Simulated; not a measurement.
A periodic structure is given below.

```cif
data_structure
_symmetry_space_group_name_H-M 'P 4 m m'
_symmetry_Int_Tables_number 99
_cell_length_a 4.0855
_cell_length_b 4.0855
_cell_length_c 25.2138
_cell_angle_alpha 90.000
_cell_angle_beta 90.000
_cell_angle_gamma 90.000
_cell_volume 420.86
loop_
_atom_site_label
_atom_site_type_symbol
_atom_site_symmetry_multiplicity
_atom_site_Wyckoff_symbol
_atom_site_fract_x
_atom_site_fract_y
_atom_site_fract_z
_atom_site_occupancy
Al1 Al 2 c 0.00000 0.50000 0.29746 1
Sc1 Sc 1 a 0.00000 0.00000 0.37847 1
Al2 Al 1 b 0.50000 0.50000 0.37847 1
Al3 Al 2 c 0.00000 0.50000 0.45949 1
Sc2 Sc 1 a 0.00000 0.00000 0.54051 1
Al4 Al 1 b 0.50000 0.50000 0.54051 1
Al5 Al 2 c 0.00000 0.50000 0.62153 1
Sc3 Sc 1 a 0.00000 0.00000 0.70254 1
Al6 Al 1 b 0.50000 0.50000 0.70254 1
```

Characterise the structure given above.

Answer. The material is ScAl3. It has 12 atoms to the cell (3 Sc, 9 Al). Sc takes three kinds of site: 1a with twelve Al in a cuboctahedral arrangement at 2.89 Å; 1a with twelve Al in a cuboctahedral arrangement at 2.89 Å; 1a with eight Al at 2.89 Å. The contacts within bonding distance build ScAl3 layers parallel to (001).

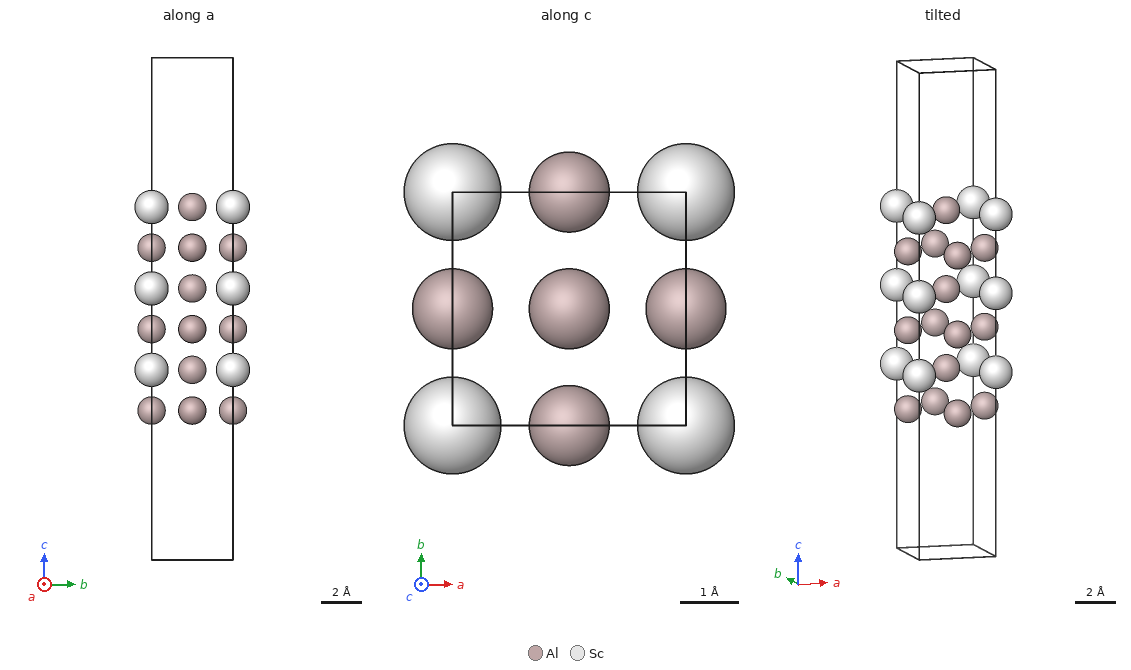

Spheres-only model, viewed along the a axis, along the c axis and slightly off an axis. The simulation cell is drawn as a box.

Starting structure: a structure based on an entry of the Materials Project, from which, or from its relaxed cell, a slab was cut. Earlier steps of the study may have refined or changed the cell and positions. The program was used for an electronic-structure calculation on it.

Timing: the r2SCAN single point behind this (12 atoms in its input) took 63 s on one thread of AMD EPYC 7R43 (Zen 3), with a peak memory of 1.3 GiB. The command was `dft run input.yaml --threads 1 --pin off --max-ram 2560MiB --backend cpu --events-out ev --progress --plain --runs-dir out`. The host was shared, and the program was a development build.
